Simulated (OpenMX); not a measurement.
## A series of single points on InSe

System: InSe (R3m, 4 atoms in the cell).
Method: Kohn-Sham DFT of a periodic cell, LDA, OpenMX 2013 LDA set, no spin polarisation (OpenMX 3.8.5).

The 7 runs differ only in the geometry, by an even scaling of the cell at fixed fractional positions. The structure derives from an entry of the Crystallography Open Database.

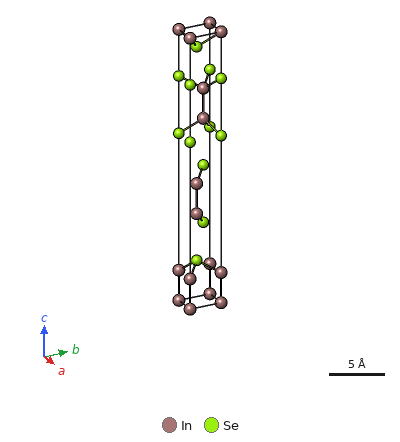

Figure 1. The structure of run 4 (ball-and-stick view of the cell 3 times as large as that of the calculation, set on its symmetry axes, seen slightly off an axis). An atom can appear more than once, as a periodic image.

**Input of run 4**
```
System.CurrrentDirectory             ./
System.Name                          InSe
DATA.PATH                            ./DFT_DATA13
level.of.stdout                      1
level.of.fileout                     0
Species.Number                       2
<Definition.of.Atomic.Species
  In  In7.0-s3p2d2           In_CA13
  Se  Se7.0-s3p2d2           Se_CA13
Definition.of.Atomic.Species>

Atoms.Number                         4
Atoms.SpeciesAndCoordinates.Unit     FRAC
<Atoms.SpeciesAndCoordinates
    1  In    0.8886000000    0.8886000000    0.8886000000   6.500  6.500
    2  In    0.0000000000    0.0000000000    0.0000000000   6.500  6.500
    3  Se    0.1719000000    0.1719000000    0.1719000000   3.000  3.000
    4  Se    0.3835000000    0.3835000000    0.3835000000   3.000  3.000
Atoms.SpeciesAndCoordinates>

Atoms.UnitVectors.Unit               Ang
<Atoms.UnitVectors
     2.0000000000    1.1547005384    8.4400000000
    -2.0000000000    1.1547005384    8.4400000000
     0.0000000000   -2.3094010768    8.4400000000
Atoms.UnitVectors>

scf.XcType                           LDA
scf.SpinPolarization                 off
scf.ElectronicTemperature            580.226
scf.energycutoff                     500.0
scf.maxIter                          100
scf.EigenvalueSolver                 band
scf.Kgrid                            9 9 9
scf.Mixing.Type                      rmm-diisk
scf.Init.Mixing.Weight               0.05
scf.Min.Mixing.Weight                0.001
scf.Max.Mixing.Weight                0.3
scf.Mixing.History                   25
scf.Mixing.StartPulay                8
scf.criterion                        1.0e-8
scf.stress.tensor                    on
MD.Type                              nomd
Band.dispersion                      on
Band.Nkpath                          9
<Band.kpath
   13   0.000000  0.000000  0.000000    0.500000  0.000000  0.000000  G L
    8   0.500000  0.000000  0.000000    0.500000  0.179145 -0.179145  L B1
   14   0.820855  0.500000  0.179145    0.500000  0.500000  0.500000  B Z
    5   0.500000  0.500000  0.500000    0.000000  0.000000  0.000000  Z G
   15   0.000000  0.000000  0.000000    0.339573  0.000000 -0.339573  G X
    7   0.660427  0.339573  0.000000    0.500000  0.500000  0.000000  Q F
    4   0.500000  0.500000  0.000000    0.660427  0.660427  0.179145  F P1
   12   0.660427  0.660427  0.179145    0.500000  0.500000  0.500000  P1 Z
    4   0.500000  0.000000  0.000000    0.820855  0.339573  0.339573  L P
Band.kpath>
```

Command:
```bash
openmx InSe.dat -nt 1 > InSe.std
```

Run 2 has the same physical settings and fractional positions; its lattice vectors (Å) are:
```
   1.972970    1.139095    8.325932
  -1.972970    1.139095    8.325932
   0.000000   -2.278189    8.325932
```

**Results, with one run withheld**

```csv
run,volume per atom (Å³),"free energy per atom, from the lowest run given (meV)",gap on the mesh (eV)
1,27.483,18.34,0.72
2,28.068,?,?
3,28.652,1.63,0.59
4,29.237,0.00,0.54
5,29.822,2.14,0.49
6,30.406,7.64,0.44
7,30.991,16.18,0.40
```

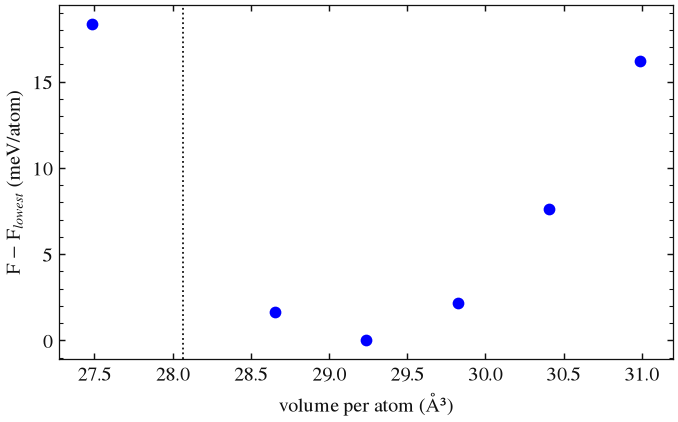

Figure 2. Free energy per atom of the runs given; the dotted line marks run 2.

Fit the runs given and predict run 2.

A cubic polynomial in V^(−2/3) (the Birch–Murnaghan form), fitted to the 6 runs given, misses them by at most 0.01 meV per atom. With x = V^(−2/3) − 0.10499 Å⁻², it reads F = 0.21112 − 958.9 x + 9.5989e+05 x² + 4.3578e+06 x³ (meV per atom). At run 2 it gives 7.57 meV per atom, and the run itself gives 7.58. The fit has its minimum at 29.187 Å³ per atom, where V d²F/dV² gives 52.5 GPa. Cell shape and fractional positions are held, so this is the stiffness under even scaling; the relaxed bulk modulus wasn't computed and can be far lower in a crystal of layers, chains or molecules like this one. The gap on the mesh goes, without turning, from 0.72 eV in run 1 to 0.40 eV in run 7; run 2 has 0.65 eV. These are gaps of this functional on this mesh, which can miss the band edges; they aren't the measured gap.

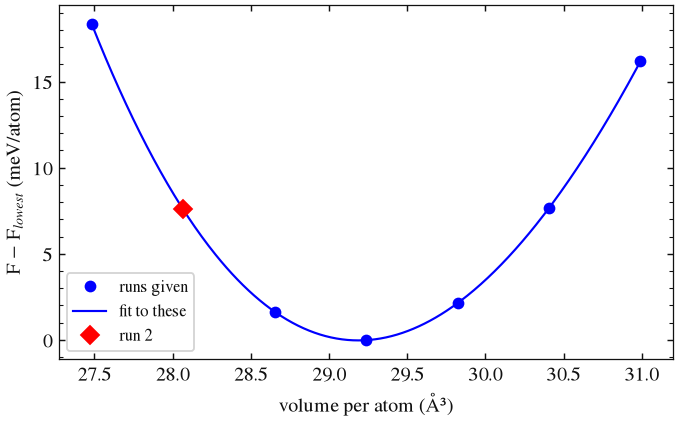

Figure 3. The fit and the withheld run.

**Some lines of the output (run 2)**
```
[...]
  Cell_Volume =    757.636346858331 (Bohr^3)
        Total energy (Hartree) at MD = 1
   kloop=0
   kloop=1
   kloop=364
```

Notes: Points of doubt noted for this run: few d functions beyond semicore. With a small basis of atomic orbitals these values can differ much from converged plane-wave results.

Wall time of the runs with 4 atoms in the input: LDA single point (6 runs), 3.1 to 3.6 min each; LDA band structure, 3.5 min. They ran on one thread of Intel Xeon Platinum 8488C (Sapphire Rapids). The times give a sense of scale, and aren't a controlled comparison. The hosts were shared, so the times are rough.
